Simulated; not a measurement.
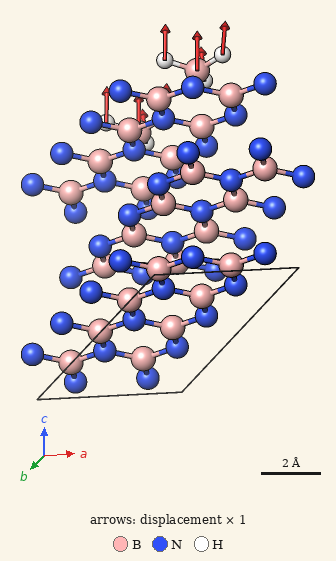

This is a constrained relaxation of a slab of composition B₁₃H₃N₁₂ (cut from the P6_3/mmc phase). The starting structure is drawn; red arrows show the displacements, at their true length.

The picture is a ball-and-stick view of the 1 × 2 repeat of the cell, outlined in the plane, without the vacuum (origin shifted), seen from a free direction.

Case: BH3 put at a hollow B-N site. The slab is the (0 0 1) face of BN with BH3 on it. 8 atoms are held fixed.

These are results of an electronic-structure code, DFT PBE+D3(BJ), scalar-relativistic, plane waves, PAW, not measurements.

Input
```yaml
crystal:
  lattice:
    - [5.0128762409, 0.0, 0.0]
    - [-2.5064381205, 4.3412781707, 0.0]
    - [0.0, 0.0, 25.8234900747]
  atoms:
    - { symbol: B, position: [0.1666666667, 0.3333333333, 0.3291576768] }
    - { symbol: B, position: [0.1666666667, 0.8333333333, 0.3291576768] }
    - { symbol: B, position: [0.6666666667, 0.3333333333, 0.3291576768] }
    - { symbol: B, position: [0.6666666667, 0.8333333333, 0.3291576768] }
    - { symbol: "N", position: [0.3333333333, 0.1666666667, 0.3291576768] }
    - { symbol: "N", position: [0.3333333333, 0.6666666667, 0.3291576768] }
    - { symbol: "N", position: [0.8333333333, 0.1666666667, 0.3291576768] }
    - { symbol: "N", position: [0.8333333333, 0.6666666667, 0.3291576768] }
    - { symbol: B, position: [0.3333333333, 0.1666666667, 0.4572745333] }
    - { symbol: B, position: [0.3333333333, 0.6666666667, 0.4572745333] }
    - { symbol: B, position: [0.8333333333, 0.1666666667, 0.4572745333] }
    - { symbol: B, position: [0.8333333333, 0.6666666667, 0.4572745333] }
    - { symbol: "N", position: [0.1666666667, 0.3333333333, 0.4572745333] }
    - { symbol: "N", position: [0.1666666667, 0.8333333333, 0.4572745333] }
    - { symbol: "N", position: [0.6666666667, 0.3333333333, 0.4572745333] }
    - { symbol: "N", position: [0.6666666667, 0.8333333333, 0.4572745333] }
    - { symbol: B, position: [0.1666666667, 0.3333333333, 0.5853913898] }
    - { symbol: B, position: [0.1666666667, 0.8333333333, 0.5853913898] }
    - { symbol: B, position: [0.6666666667, 0.3333333333, 0.5853913898] }
    - { symbol: B, position: [0.6666666667, 0.8333333333, 0.5853913898] }
    - { symbol: "N", position: [0.3333333333, 0.1666666667, 0.5853913898] }
    - { symbol: "N", position: [0.3333333333, 0.6666666667, 0.5853913898] }
    - { symbol: "N", position: [0.8333333333, 0.1666666667, 0.5853913898] }
    - { symbol: "N", position: [0.8333333333, 0.6666666667, 0.5853913898] }
    - { symbol: B, position: [1.0, 1.0, 0.640380084] }
    - { symbol: H, position: [0.7314514753, 0.8895035329, 0.6483821523] }
    - { symbol: H, position: [1.1104964671, 0.8419479424, 0.6483821523] }
    - { symbol: H, position: [1.1580520576, 1.2685485247, 0.6483821523] }
basis:
  ecutwfc: 420
kpoints:
  mp_grid: { grid: [6, 6, 1] }
hamiltonian:
  xc: pbe
  dispersion: d3bj
scf:
  occupations: { method: gaussian, width: 0.05 }
output:
  forces: true
  eigenvalues: true
  write_density: true
  write_potential: true
  elf: true
  volumetric_format: npy
relax:
  adjacent_minimum: "off"
  f_tol: 0.03
  max_steps: 70
  constraints: [{ sites: [0, 1, 2, 3, 4, 5, 6, 7] }]
efield:
  axis: 3
  dipole_correction: true
  ramp_width: 0.04
```

Run as
```bash
dft run input.yaml --threads 4 --pin off --max-ram 10240MiB --backend cpu --events-out ev --progress --plain --runs-dir out
```

> What did the optimiser do to the structure, and how much energy did it gain?

The largest move is that of B25, 1.57 Å along the normal (+c). By element the largest moves are B 1.57 Å, H 1.38 Å, N 0.03 Å. The lattice vectors keep their values. Near-neighbour distances that change, for instance: B17–B25 2.027 → 3.302 Å, N21–B25 2.027 → 3.298 Å, B25–H26 1.190 → 1.198 Å. Bond angles that change, for instance: H26–B25–H27 117.1° → 120.0°. Over 11 accepted moves (12 points after the start) the energy falls by 3.951 eV per cell of the calculation. The largest force component goes from 3.5 to 0.023 eV/Å. 1 step only repeated the SCF at the same geometry.

Limits of the set-up: the periodic images lie only 5.0 Å apart, so the values are limited by the cell's size.

A run of the PBE+D3(BJ) relaxation behind this (28 atoms in its input) needed 3.4 min on 4 threads of AMD EPYC 7R43 (Zen 3), with a peak memory of 1.4 GiB. The host was shared with other jobs. The program was a development build.
